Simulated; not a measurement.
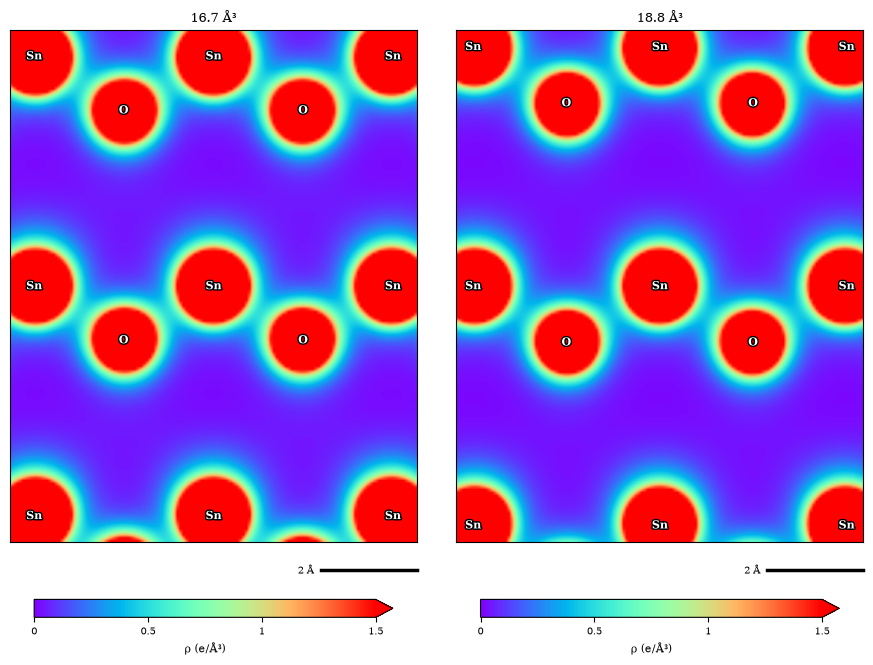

SnO. The valence pseudo-density of cells scaled evenly to different volumes (given per atom above each panel), on the (010) plane of each (indices in the axes of the cell below), at one length scale and on one colour scale.

A structure from a database of computed crystals, not necessarily the ambient phase.

The calculation used Kohn-Sham DFT of a periodic cell, BPBE, built-in PAW.

The largest cell:

```xyz
4
Lattice="3.8885 0.0000 0.0000 0.0000 3.8885 0.0000 0.0000 0.0000 4.9828" Properties=species:S:1:pos:R:3 pbc="T T T"
Sn    1.9442    0.0000    3.8100
Sn    0.0000    1.9442    1.1728
O     0.0000    0.0000    0.0000
O     1.9442    1.9442    0.0000
```

| volume (Å³/atom) | Sn–O contact in the plane (Å) | ρ at its midpoint (e/Å³) | pressure (GPa) | 
| --- | --- | --- | --- |
| 16.70 | 2.181 | 0.511 | 10.3 | 
| 18.48 | 2.256 | ? | ? | 
| 18.84 | 2.271 | 0.432 | −1.8 | 

### Estimate the missing row, and compare with the calculation.

Over the known rows ln ρ falls by 1.87 per Å of Sn–O distance (the line through the two), which gives 0.444 e/Å³ at 2.256 Å; the calculation gives 0.444 e/Å³. For the pressure, a straight line in volume between the neighbouring rows gives 0.2 GPa; the calculation gives −0.3, lower because pressure rises ever faster on compression.

Cost: 3 timed runs behind this (BPBE single point; inputs of 4 atoms) needed 6.8 to 9.3 s of wall time each, on 2 threads of Intel Xeon at 2.5 GHz (Skylake/Cascade Lake). Launch command: `dft run input.yaml --threads 2 --pin off --max-ram 5120MiB --backend cpu --events-out ev --progress --plain --runs-dir out`. The hosts were shared with other jobs. The program was a development build.
